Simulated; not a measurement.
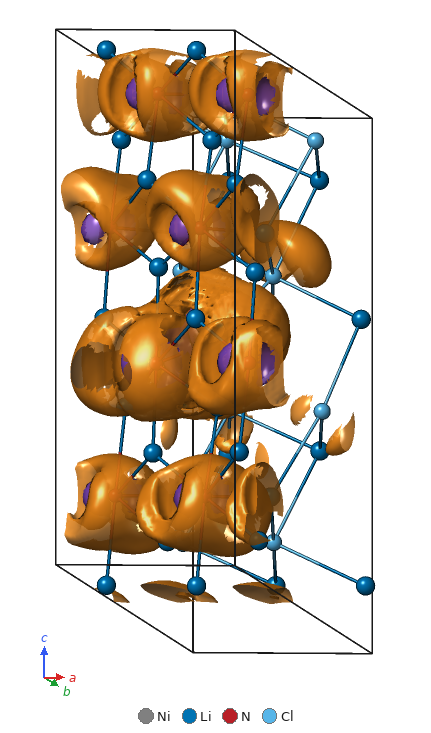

Ni on a lithium site in Li4NCl (48-site supercell, charge +1 at the neutral defect's positions). Change of density from the neutral defect, for each electron removed, positive where density is lost: orange surfaces at +0.003 and purple ones at −0.003 1/Å³, in the supercell (defect at the centre) seen at an oblique angle (the regions close to the nuclei are left out). Cores are masked to 0.8 Å (Ni), 0.8 Å (Li), 0.6 Å (N) and 0.7 Å (Cl).

Host space group R-3m; k mesh 2×2×1, Gaussian smearing of 0.05 eV; spin-polarised; the charge is compensated by a uniform background, with no correction for the cell's size. The Ni atom has relaxed 0.6 Å away from where it was put; distances are from its end position. The host cell comes from a database of computed structures, not from a measurement. Periodic copies of the defect are only 7.2 Å apart, so its states may overlap. The defect started at one place with small seeded moments; other sites and spin states weren't tried.

Theory: DFT PBE, scalar-relativistic, plane waves, PAW.

Core electrons are frozen (PAW), so the fields are smoothed inside the atomic spheres.

**Where does the charge come from or go?**

The map is the change of the whole density, so it holds the host's screening as well as the carrier: about 10 % of it stands above the even share that like atoms far from the site hold, and about 20 % lies on the four atoms within 2.4 Å of the site, out of 48. The largest shares are on one N atom 1.8 Å from the site (10 %), the Ni atom at the site (10 %), one N atom 6.0 Å from the site (under 10 %) and two N atoms 4.4 Å from the site (15 % together).
Shares are sums over atomic cells sized by the Bader volumes.
The moment goes from 1.0 to 1.3 μB; a value that isn't whole means levels partly filled under the smearing.
The charged cell has no gap at its Fermi level and the moment changes by less than the charge: the charge is exchanged largely with partly filled bands or levels, so in this small cell it isn't a clean charge state of the defect, whatever the isolated defect does.

Timing: 4 timed runs behind this (inputs of 48 atoms) needed 4 s to 3.3 min of wall time each, on 4 threads of Intel Xeon at 2.7 GHz. Launch command: `dft run input.yaml --threads 4 --pin off --max-ram 10240MiB --backend cpu --events-out ev --progress --plain --runs-dir out`. The machines were shared with other jobs. The program was a development build.
